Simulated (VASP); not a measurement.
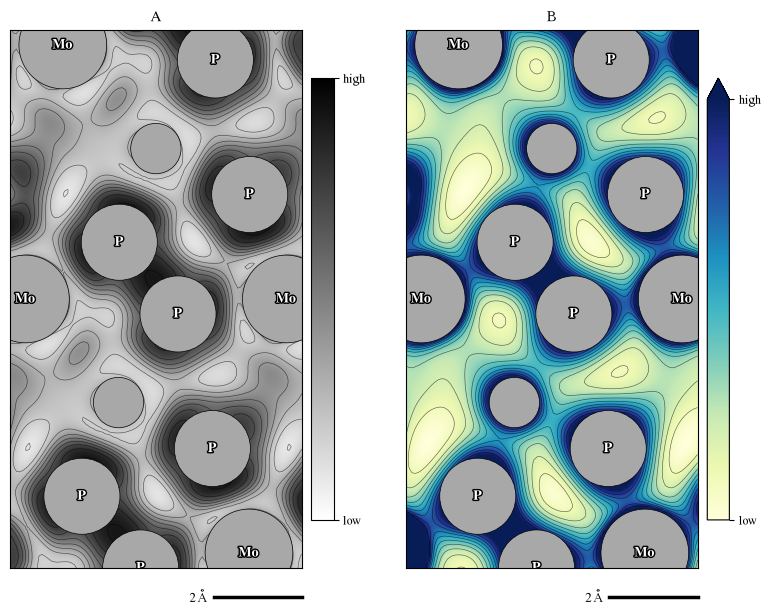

MoP$_{2}$: 2 fields on the (111) plane of the conventional cell, with unlabelled colour scales. Grey discs cover the atomic cores.

Space group Cmc2₁; a cell that goes back to a database of computed crystals (as listed there, or changed since), not necessarily the ambient phase.

Theory: Kohn-Sham DFT of a periodic cell, PBE, VASP PAW PBE potentials, recommended (VASP 6.6.1).

Q: Which field does each panel show? The fields are: electron localisation function and valence pseudo-density.

A: Panel A: electron localisation function. Panel B: valence pseudo-density. From the grid: P–P (2.15 Å): ρ is about 0.85 e/Å³ halfway; the ELF peaks at about 0.90 between the atoms. Mo–P (2.51 Å): ρ at the midpoint is about 0.5 e/Å³; the ELF peaks at about 0.90 in the valence shell of P, 0.8 Å from its nucleus, and is about 0.50 at the midpoint.

Run time: the VASP run behind this (6 atoms in its input) took 6.6 min of wall time on one MPI rank of Intel Xeon Platinum 8375C (Ice Lake). Launch command: `mpirun -np 1 vasp_std > vasp.out`. The host was shared, so the time is rough.
